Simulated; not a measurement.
CdIn$_{2}$S$_{4}$: GW calculation

System: CdIn$_{2}$S$_{4}$ (Fd-3m, 14 atoms in the cell).
Method: G0W0 on PBE, plane waves, PAW, no spin polarisation.

The structure derives from an entry of the Crystallography Open Database. The geometry comes from this level: r2SCAN.

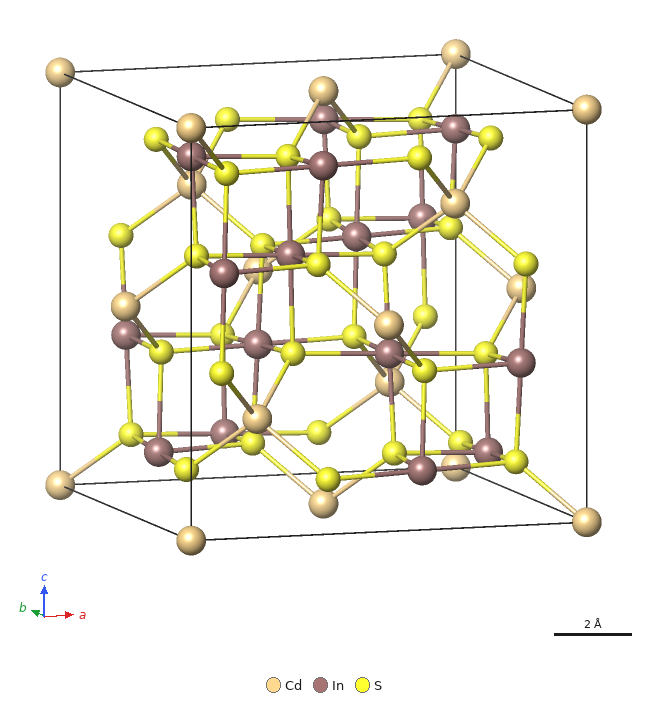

*The structure as given in the input (ball-and-stick view of the cell 4 times as large as that of the calculation, set on its symmetry axes, seen slightly off an axis). An atom can appear more than once, as a periodic image.*

Near neighbours in the periodic cell (some may lie outside the picture): Cd has 4 S at 2.54 Å; In has 6 S at 2.63 Å; S has 1 Cd at 2.54 Å and 3 In at 2.63 Å.

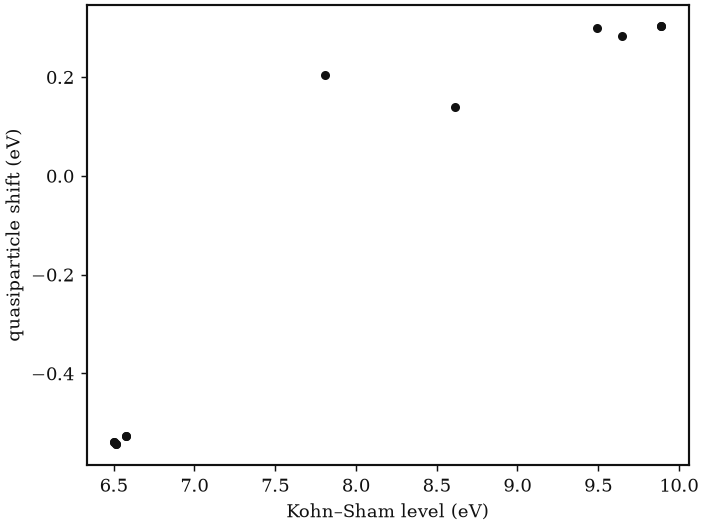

*Quasiparticle corrections (linearised) against the Kohn–Sham levels, for the bands and k-points computed.*

On this mesh the gap goes from 1.23 to 1.95 eV.

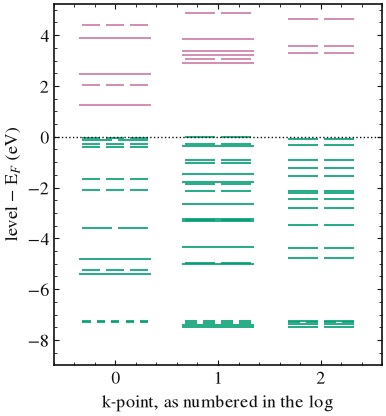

*Kohn–Sham levels near the Fermi level (dotted) at the few k-points that the log prints; levels within 0.02 eV of each other stand side by side.*

Among these points the highest filled and lowest empty levels are 1.23 eV apart, which is the gap on the mesh.

The input and output of the run follow.

Input:
```yaml
crystal:
  lattice:
    - [0.0, 5.4588167535, 5.4588167535]
    - [5.4588167535, 0.0, 5.4588167535]
    - [5.4588167535, 5.4588167535, 0.0]
  atoms:
    - { symbol: Cd, position: [0.0, 0.0, 0.0] }
    - { symbol: Cd, position: [0.25, 0.25, 0.25] }
    - { symbol: In, position: [0.625, 0.625, 0.625] }
    - { symbol: In, position: [0.125, 0.625, 0.625] }
    - { symbol: In, position: [0.625, 0.625, 0.125] }
    - { symbol: In, position: [0.625, 0.125, 0.625] }
    - { symbol: S, position: [0.3845143206, 0.3845143206, 0.3845143206] }
    - { symbol: S, position: [0.4035429617, 0.8654856794, 0.8654856794] }
    - { symbol: S, position: [0.3845143206, 0.3845143206, 0.8464570383] }
    - { symbol: S, position: [0.8654856794, 0.4035429617, 0.8654856794] }
    - { symbol: S, position: [0.8464570383, 0.3845143206, 0.3845143206] }
    - { symbol: S, position: [0.8654856794, 0.8654856794, 0.8654856794] }
    - { symbol: S, position: [0.3845143206, 0.8464570383, 0.3845143206] }
    - { symbol: S, position: [0.8654856794, 0.8654856794, 0.4035429617] }
kpoints:
  mp_grid: { grid: [2, 2, 2] }
hamiltonian:
  xc: pbe
scf:
  occupations: { method: fixed }
gw:
  n_empty_bands: 971
  ecut_chi: 120
  qp_bands: [v2, c2]
  qp_kpoints: band_edges
  screening: { model: contour_deformation }
```

Run as:
```bash
dft run input.yaml --threads 8 --pin off --max-ram 20275MiB --backend cpu --events-out ev --progress --plain --runs-dir out
```

Output:
```
Engine: dft, aarch64-unknown-linux-gnu
Pseudopotentials: kind: paw
Pseudopotential: Cd, paw, valence charge 20, recommended cutoff 420 eV (normal), Cd.paw
Pseudopotential: In, paw, valence charge 13, recommended cutoff 420 eV (normal), In.paw
Pseudopotential: S, paw, valence charge 6, recommended cutoff 420 eV (normal), S.paw
Functional definition: PBE
  parameter kappa = 0.804
  parameter beta = 0.06672455060314922
  exchange = pbe_x(kappa = kappa, mu = beta*pi^2/3)
  correlation = pbe_c(beta = beta)
Crystal: 14 atoms, lattice volume = 325.331 Å³
Basis set: ecut = 420 eV, 6375 PW (Γ)
Bands: 84, of which v1, the nominal top of the filled ones, is band 70 counted from 1 (69 counted from 0)
Symmetry: 48 space group operations
Space group: Fd-3m (ITA 227), of the structure as read, at distance tolerance 6.9e-5 Å
k-points: 3 of 8
Non-local potential: Cd, projectors of the file, l = 0: 3, l = 1: 2, l = 2: 2, l = 3: 1
Non-local potential: In, projectors of the file, l = 0: 2, l = 1: 2, l = 2: 2, l = 3: 2
Non-local potential: S, projectors of the file, l = 0: 2, l = 1: 2, l = 2: 2
PAW form: soft (Blöchl's): semilocal exchange-correlation on the pseudo side does not see the compensation charge
PAW one-centre angular grid: Cd, 590 points (default); XC on 64 Gauss nodes
PAW one-centre angular grid: In, 590 points (default); XC on 64 Gauss nodes
PAW one-centre angular grid: S, 110 points (default); XC on 64 Gauss nodes
Initial density: superposition of atomic densities (neutral atoms: chi_scale 0, normalization atom), corrected by the library's trained network
Initial wavefunctions: pseudopotential atomic-orbital guess
Functional: x = pbe(κ = 0.804, μ = 0.2195149727645171), c = pbe(β = 0.06672455060314922)
SCF iter   1: F=—  HF=-46124.901394 eV  |F-HF|=—  |Δ(HF+E_count)|=         —  Δρ=8.64e-4  dr2=3.93e-3  ethr=1.77e-3  ⟨swp⟩=5.0  Hψ=774  notcnv=0  defer=33
preconditioner: auto → Resta (q_TF=auto, 2.371 Å⁻¹)  ε∞=4.3  [insulator: Δε(μ)=1.239 eV  Ē_g=12.700 eV  n_scr=64 (ndim 8)  ℏωp=22.9 eV  f_vac=0.051  ε∞_Penn≈4.3]
SCF iter   2: F=—  HF=-46124.902881 eV  |F-HF|=—  |Δ(HF+E_count)|=   1.49e-3  Δρ=4.13e-4  dr2=6.03e-4  ethr=2.81e-6  ⟨swp⟩=2.3  Hψ=487  notcnv=0  defer=33
SCF iter   3: F=—  HF=-46124.903468 eV  |F-HF|=—  |Δ(HF+E_count)|=   5.87e-4  Δρ=1.39e-4  dr2=7.66e-5  ethr=4.31e-7  ⟨swp⟩=2.0  Hψ=340  notcnv=0  defer=32
SCF iter   4: F=—  HF=-46124.903604 eV  |F-HF|=—  |Δ(HF+E_count)|=   1.36e-4  Δρ=3.36e-5  dr2=7.17e-6  ethr=5.47e-8  ⟨swp⟩=2.0  Hψ=353  notcnv=0  defer=26
SCF iter   5: F=—  HF=-46124.903619 eV  |F-HF|=—  |Δ(HF+E_count)|=   1.50e-5  Δρ=1.05e-5  dr2=4.15e-7  ethr=5.12e-9  ⟨swp⟩=2.0  Hψ=355  notcnv=0  defer=28
SCF iter   6: F=-46124.903620 eV  HF=-46124.903620 eV  |F-HF|=2.71e-8  |Δ(HF+E_count)|=   1.07e-6  Δρ=3.20e-6  dr2=3.21e-8  ethr=7.14e-11  ⟨swp⟩=13.3  Hψ=1122  notcnv=0
SCF 1 converged in 6 iterations: F = -46124.903620 eV  dr2 = 3.21e-8
  greatest PAW one-centre occupation: 1.000 electrons in one spin orbital (limit 2), on the Cd atom at site 1 (counted from 0), in its partial waves of l = 0
NSCF: frozen V_eff on 3 k-points
G₀W₀ screening: q 1/3
G₀W₀ screening: q 2/3
G₀W₀ screening: q 3/3
G₀W₀ self-energy: k 1/3
G₀W₀ self-energy: k 2/3
G₀W₀ self-energy: k 3/3
NSCF: frozen V_eff on 1 k-points
NSCF: frozen V_eff on 1 k-points
SCF converged after 6 iterations
Free energy (F): -46124.903620 eV
Harris-Foulkes:  -46124.903620 eV  (|F-HF|=2.71e-8)
Internal energy: -46124.903620 eV  (E = F + TS)
E sigma→0 (E₀):  -46124.903620 eV
Fermi energy:    6.577093 eV
--- Per-component energies (eV) ---
  E_band       = -1203.158876
  E_kinetic    = 2842.285751
  E_local      = -14081.670333  (includes V_loc(G=0)·N_el)
  E_nonlocal   = 1772.504784
  E_hartree    = 6077.748271
  E_xc         = -1987.823891
  E_vxc        = -1536.046702  (∫ρ·V_xc dr)
  E_paw        = -29603.759315  (= ΣΔE_a)
  E_vpaw       = -2355.713275  (= ΣTr[D̂ρ^β])
  E_aug_tail   = 0.000144  (compensation charges beyond the density's cutoff)
  E_ewald      = -11144.189031
  E_smearing   = -0.000000  (= −TS)
  E_closure    = -0.000000  (closes the sum)
  Σ components = -46124.903620   (vs F -46124.903620, Δ=0.00e0)
--- Band table (eV) ---
  k-point 0: bands = ["-94.7477", "-94.7477", "-55.8192", "-55.8192", "-55.8192", "-55.8192", "-55.8192", "-55.8192", "-7.3608", "-7.3608", "-7.3608", "-6.9750", "-6.9445", "-6.9445", "-6.8841", "-6.8841", "-6.8841", "-6.8222", "-6.8222", "-6.8222", "-6.8046", "-6.8046", "-6.7708", "-6.7708", "-6.7708", "-6.7342", "-6.7342", "-6.7342", "-6.0951", "-5.0993", "-4.8985", "-4.8985", "-4.8985", "-4.0381", "-4.0381", "-4.0381", "-0.7342", "-0.7342", "-0.7197", "-0.7197", "-0.7197", "-0.6888", "-0.6888", "-0.6888", "-0.6840", "-0.6840", "1.1599", "1.3168", "1.3168", "1.3168", "1.7791", "2.9944", "2.9944", "4.4718", "4.4718", "4.4718", "4.9313", "4.9313", "4.9313", "6.1572", "6.1572", "6.1572", "6.3028", "6.3028", "6.3028", "6.4301", "6.4301", "6.5141", "6.5141", "6.5141", "7.8077", "8.6144", "8.6144", "8.6144", "9.0558", "10.4836", "10.9609", "10.9609", "10.9609", "12.5302", "12.5302", "12.5302", "12.9277", "12.9277"]
  k-point 1: bands = ["-94.7477", "-94.7477", "-55.8192", "-55.8192", "-55.8192", "-55.8192", "-55.8192", "-55.8192", "-7.3562", "-7.2199", "-7.2199", "-7.0956", "-7.0956", "-6.9192", "-6.9142", "-6.9142", "-6.8844", "-6.8282", "-6.8143", "-6.8143", "-6.8101", "-6.7891", "-6.7891", "-6.7862", "-6.7862", "-6.7614", "-6.7614", "-6.7342", "-5.8222", "-5.4687", "-4.9622", "-4.5025", "-4.5025", "-4.4103", "-4.4103", "-4.0012", "-0.9026", "-0.8233", "-0.7559", "-0.7559", "-0.7388", "-0.7388", "-0.6909", "-0.6909", "-0.6806", "-0.6806", "1.5523", "1.6141", "1.6141", "2.2428", "3.2404", "3.2892", "3.2892", "3.3320", "3.9155", "4.4297", "4.4297", "4.7239", "4.7239", "4.8120", "5.1160", "5.5307", "5.5307", "5.6770", "5.6770", "6.2013", "6.2878", "6.2878", "6.5771", "6.5771", "9.4902", "9.6452", "9.6452", "9.7990", "9.9371", "10.4444", "11.4530", "11.4530", "12.0020", "12.8277", "12.9419", "12.9419", "13.3194", "13.3502"]
  k-point 2: bands = ["-94.7477", "-94.7477", "-55.8192", "-55.8192", "-55.8192", "-55.8192", "-55.8192", "-55.8192", "-7.2499", "-7.2499", "-7.1795", "-7.1795", "-7.0342", "-7.0342", "-6.9017", "-6.9017", "-6.8699", "-6.8699", "-6.8161", "-6.8161", "-6.7934", "-6.7934", "-6.7878", "-6.7878", "-6.7839", "-6.7839", "-6.7528", "-6.7528", "-5.5932", "-5.5932", "-4.7812", "-4.7812", "-4.5542", "-4.5542", "-4.1211", "-4.1211", "-0.9022", "-0.9022", "-0.8064", "-0.8064", "-0.7046", "-0.7046", "-0.7038", "-0.7038", "-0.6617", "-0.6617", "1.7873", "1.7873", "2.1937", "2.1937", "3.0985", "3.0985", "3.7845", "3.7845", "4.1261", "4.1261", "4.3589", "4.3589", "4.4404", "4.4404", "5.0218", "5.0218", "5.3625", "5.3625", "5.6768", "5.6768", "6.2580", "6.2580", "6.5018", "6.5018", "9.8902", "9.8902", "10.1477", "10.1477", "11.2269", "11.2269", "12.0099", "12.0099", "12.3001", "12.3001", "13.3900", "13.3900", "13.6373", "13.6373"]
--- G₀W₀: contour deformation, 7 samples at zero and on the imaginary axis and 1 off it, 8 q-points, 971 empty bands' worth ---
  eigenvalues of the whole cell's RPA ε∞ on this k-mesh (on a slab, of 1 + 4πα/V) = 11.2204, 11.2204, 11.2204; static W/v taken at q = 0 is 0.089123
  bands read: the sum over 1041 bands ends inside a degenerate multiplet in 2 slots, whose members it reads at an even weight; the widest, k=0: bands 1040 to 1042 (counted from 1) at 2/3 each
  gw.qp_kpoints: band_edges: 3 of 3 stored k-points solved, in 1 pass; an edge of the gap read off the rows below is read off those points alone
    ik  band        ε_KS         Σx   Σc(E_QP)       V_xc       Z   E_QP_lin       E_QP  E_QP is
     0    69      6.5141   -18.7366     2.3203   -15.8821  0.7279     5.9703     5.9798  root
     0    70      6.5141   -18.7366     2.3203   -15.8821  0.7279     5.9703     5.9798  root
     0    71      7.8077   -10.5371    -3.9597   -14.7009  0.7744     8.0127     8.0118  root
     0    72      8.6144    -9.4388    -3.6523   -13.2297  0.7704     8.7535     8.7530  root
     1    69      6.5771   -19.1578     2.2884   -16.3505  0.7305     6.0495     6.0582  root
     1    70      6.5771   -19.1578     2.2884   -16.3505  0.7305     6.0495     6.0582  root
     1    71      9.4902   -10.1941    -4.0981   -14.5900  0.7614     9.7903     9.7880  root
     1    72      9.6452   -10.1165    -4.0487   -14.4465  0.7593     9.9285     9.9265  root
     2    69      6.5018   -18.9088     2.3128   -16.0667  0.7287     5.9632     5.9725  root
     2    70      6.5018   -18.9088     2.3128   -16.0667  0.7287     5.9632     5.9725  root
     2    71      9.8902   -10.7733    -4.0792   -15.1537  0.7561    10.1938    10.1914  root
     2    72      9.8902   -10.7733    -4.0792   -15.1537  0.7561    10.1938    10.1914  root
```

Key numbers:

| quantity | value |
| --- | --- |
| outcome | converged |
| space group (tolerance 0.01 Å) | Fd-3m (227) |
| electrons treated | 140 |
| free energy | −46124.9036 eV |
| Fermi energy | 6.577 eV |
| gap on the k-point mesh | 1.23 eV |
| quasiparticle gap on the mesh | 1.95 eV |
| hardware | 8 threads of Arm Neoverse V2, 24 GiB of memory available, shared host |
| wall time | 2.4 min (CPU time 16 min) |
| peak memory | 5.8 GiB |

Remarks:

The GW levels are not extrapolated in basis or mesh.
